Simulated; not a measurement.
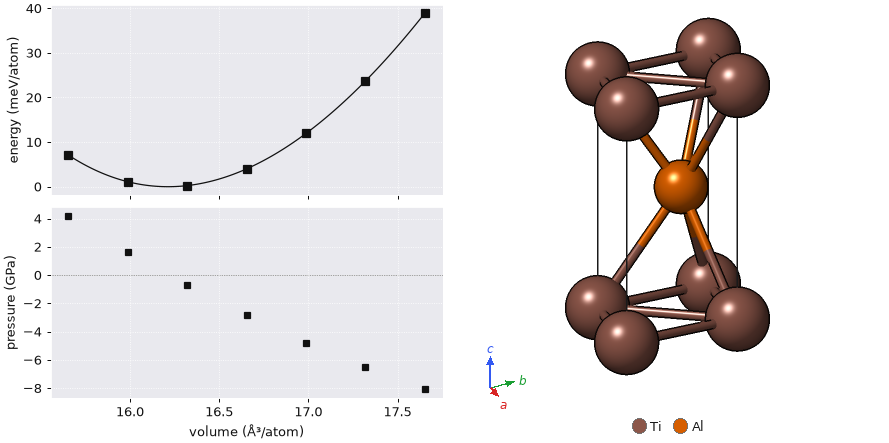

Figure. Energy and pressure against volume for TiAl, space group P-6m2 (No. 187). The conventional cell is drawn beside the plot.

A third-order Birch–Murnaghan fit gives V0 = 16.21 Å³/atom, B0 = 112 GPa and B′ = 3.8. The energy is 7.11 meV/atom at volume 15.65 Å³/atom and 38.88 meV/atom at 17.65 Å³/atom; the lowest computed point is at volume 16.32 Å³/atom (0.24 meV/atom), and no other minimum shows. The pressure falls from 4.19 GPa at volume 15.65 Å³/atom to −8.08 GPa at 17.65 Å³/atom, and changes sign near 16.22 Å³/atom.

Calculation: plane-wave DFT, no spin polarisation; energies at scaled volumes of the given cell, shape and fractions fixed, counted from the fit's minimum, third-order Birch-Murnaghan fit. Level: PBEsol.

- k mesh: 11×11×6
- occupations: Fermi–Dirac
- smearing width: 0.05 eV
- potentials: built-in PAW
- wave cutoff: 420 eV
- density cutoff: 1680 eV

Cell as given: a = 2.867 Å, b = 2.867 Å, c = 4.678 Å, α = 90.00°, β = 90.00°, γ = 120.00°; 2 atoms.

Note: the atomic fractions, and in a volume scan the shape, are frozen while scaling, which makes layered, chain and framework solids too stiff.

A run of the PBEsol equation of state behind this (2 atoms in its input) needed 17 s on one thread of Intel Xeon at 2.3 GHz. The host was shared, and the program was a development build.
